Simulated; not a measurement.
**Energy of TiO along an even scaling of the cell**

System: TiO (6 atoms in the cell).
Method: Kohn-Sham DFT of a periodic cell, PBEsol, built-in PAW, no spin polarisation.

The 6 runs differ only in the geometry, by an even scaling of the cell at fixed fractional positions. The structure derives from a Materials Project entry.

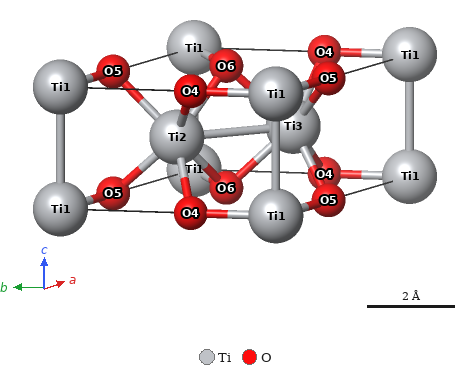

Figure 1. The structure of run 4 (ball-and-stick view of the cell of the calculation, seen at an oblique angle; atoms are numbered from 1 in the order of the input).

## Input of run 4
```yaml
crystal:
  lattice:
    - [5.0221290513, 0.0, 0.0]
    - [-2.5110645256, 4.3492913395, 0.0]
    - [0.0, 0.0, 2.8923425604]
  atoms:
    - { symbol: Ti, position: [0.0, 0.0, 0.0] }
    - { symbol: Ti, position: [0.3333333333, 0.6666666667, 0.5] }
    - { symbol: Ti, position: [0.6666666667, 0.3333333333, 0.5] }
    - { symbol: O, position: [0.0, 0.39444076, 0.0] }
    - { symbol: O, position: [0.39444076, 0.0, 0.0] }
    - { symbol: O, position: [0.60555924, 0.60555924, 0.0] }
hamiltonian:
  xc: pbesol
  pseudopotentials: { kind: paw }
kpoints:
  mp_grid: { grid: [6, 6, 9] }
scf:
  occupations: { method: fermi_dirac, width: 0.05 }
output:
  forces: true
  stress: true
  eigenvalues: true
```

Command:
```bash
dft run input.yaml --threads 2 --pin off --max-ram 5632MiB --backend cpu --events-out ev --progress --plain --runs-dir out
```

Run 3 differs from it as follows:
```diff
-    - [5.0221290513, 0.0, 0.0]
-    - [-2.5110645256, 4.3492913395, 0.0]
-    - [0.0, 0.0, 2.8923425604]
+    - [4.989087772, 0.0, 0.0]
+    - [-2.494543886, 4.3206767523, 0.0]
+    - [0.0, 0.0, 2.87331344]
```

## Results, with one run withheld

| run | volume per atom (Å³) | free energy per atom, from the lowest run given (meV) | pressure (GPa) |
| --- | --- | --- | --- |
| 1 | 9.910 | 1.66 | 3.89 |
| 2 | 10.117 | 0.00 | −1.20 |
| 3 | 10.323 | ? | ? |
| 4 | 10.529 | 14.65 | −9.86 |
| 5 | 10.736 | 29.80 | −13.53 |
| 6 | 10.942 | 49.39 | −16.82 |

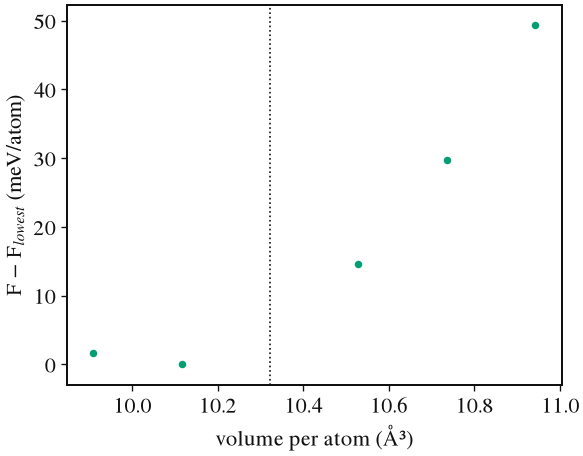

Figure 2. Free energy per atom of the runs given; the dotted line marks run 3.

What should run 3 give?

A cubic polynomial in V^(−2/3) (the Birch–Murnaghan form), fitted to the 5 runs given, misses them by at most 0.01 meV per atom. With x = V^(−2/3) − 0.20941 Å⁻², it reads F = 9.3998 − 3756.9 x + 3.6666e+05 x² + 2.2045e+05 x³ (meV per atom). At run 3 it gives 4.55 meV per atom, and the run itself gives 4.58. The slope of the fit gives a pressure −dF/dV of −5.77 GPa there, and the run prints −5.77 GPa. The fit has its minimum at 10.065 Å³ per atom, where V d²F/dV² gives 241 GPa. Cell shape and fractional positions are held, so this is the stiffness under even scaling; the relaxed bulk modulus wasn't computed.

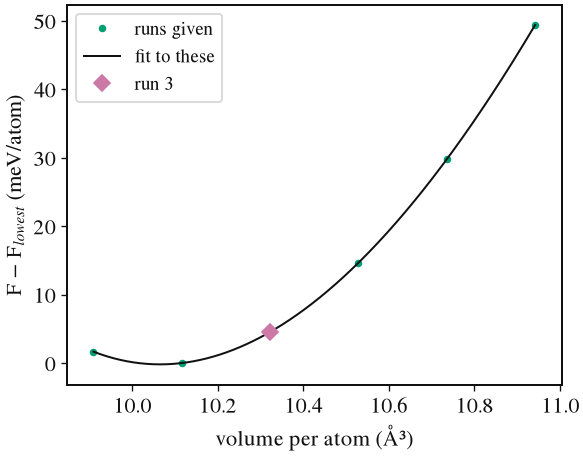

Figure 3. The fit and the withheld run.

## Output, shortened to warnings, some set-up lines, iterations and results (run 3)
```
Basis set: ecut = 420 eV, 1251 PW (Γ), exchange–correlation on 72×72×40 points (8 copies of the dense FFT grid, shifted against one another)
Symmetry: 12 space group operations
k-points: 35 of 324 (time reversal used)
Initial density: superposition of atomic densities (neutral atoms: chi_scale 0, normalization atom), corrected by the library's trained network
[...]
SCF iter   1: F=—  HF=-9112.830215 eV  |F-HF|=—  |Δ(HF+E_count)|=         —  Δρ=1.45e-2  dr2=9.31e-2  ethr=1.77e-3  ⟨swp⟩=4.6  Hψ=4484  notcnv=0
SCF iter   2: F=—  HF=-9112.808737 eV  |F-HF|=—  |Δ(HF+E_count)|=   2.15e-2  Δρ=5.81e-3  dr2=1.81e-2  ethr=1.72e-4  ⟨swp⟩=2.1  Hψ=2055  notcnv=0
SCF iter   3: F=—  HF=-9112.805420 eV  |F-HF|=—  |Δ(HF+E_count)|=   3.32e-3  Δρ=1.81e-3  dr2=2.10e-3  ethr=3.35e-5  ⟨swp⟩=2.5  Hψ=1990  notcnv=0
SCF iter   4: F=—  HF=-9112.805051 eV  |F-HF|=—  |Δ(HF+E_count)|=   3.69e-4  Δρ=5.01e-4  dr2=1.69e-4  ethr=3.89e-6  ⟨swp⟩=2.4  Hψ=1630  notcnv=0
SCF iter   5: F=—  HF=-9112.805010 eV  |F-HF|=—  |Δ(HF+E_count)|=   4.04e-5  Δρ=1.57e-4  dr2=1.42e-5  ethr=3.13e-7  ⟨swp⟩=2.1  Hψ=1584  notcnv=0
SCF iter   6: F=—  HF=-9112.804919 eV  |F-HF|=—  |Δ(HF+E_count)|=   9.18e-5  Δρ=3.14e-5  dr2=6.69e-7  ethr=2.63e-8  ⟨swp⟩=2.1  Hψ=1650  notcnv=0
SCF iter   7: F=-9112.804918 eV  HF=-9112.804918 eV  |F-HF|=2.62e-8  |Δ(HF+E_count)|=   6.16e-8  Δρ=7.87e-6  dr2=5.14e-8  ethr=1.85e-10  ⟨swp⟩=6.1  Hψ=4456  notcnv=0
SCF 1 converged in 7 iterations: F = -9112.804918 eV  dr2 = 5.14e-8
SCF converged after 7 iterations
Free energy (F): -9112.804918 eV
Harris-Foulkes:  -9112.804918 eV  (|F-HF|=2.62e-8)
Internal energy: -9112.799666 eV  (E = F + TS)
E sigma→0 (E₀):  -9112.802292 eV
Entropy (-TS):   -0.005253 eV (-0.875 meV/atom)
Fermi energy:    15.896921 eV
--- Per-component energies (eV) ---
  E_band       = -368.434935
  E_kinetic    = 1349.686094
  E_local      = -3004.089453  (includes V_loc(G=0)·N_el)
  E_nonlocal   = 170.471070
  E_hartree    = 1191.768245
  E_xc         = -512.686557
  E_vxc        = -650.641173  (∫ρ·V_xc dr)
  E_paw        = -3524.122642  (= ΣΔE_a)
  E_vpaw       = -617.407113  (= ΣTr[D̂ρ^β])
  E_aug_tail   = 0.007630  (compensation charges beyond the density's cutoff)
  E_ewald      = -4784.358070
  E_core_change = 0.524017  (= ΣΔE_core)
  E_smearing   = -0.005253  (= −TS)
  E_closure    = -0.000000  (closes the sum)
  Σ components = -9112.804918   (vs F -9112.804918, Δ=0.00e0)
--- Forces (eV/Å), atoms counted from 1 ---
  atom   1  Ti    -0.00000000     0.00000000     0.00000000
  atom   2  Ti     0.00000000    -0.00000000     0.00000000
  atom   3  Ti     0.00000000     0.00000000     0.00000000
  atom   4  O      0.01462183    -0.02532576     0.00000000
  atom   5  O     -0.02924367     0.00000000     0.00000000
  atom   6  O      0.01462183     0.02532576     0.00000000
  max |Σ_I F_I| component: 7.98e-17 eV/Å
--- Stress (GPa, compression-positive) ---
       -5.216601      -0.000000       0.000000
        0.000000      -5.216601       0.000000
        0.000000       0.000000      -6.880229
  P = ⅓ Tr σ = -5.7711 GPa (-57.711 kbar)
```
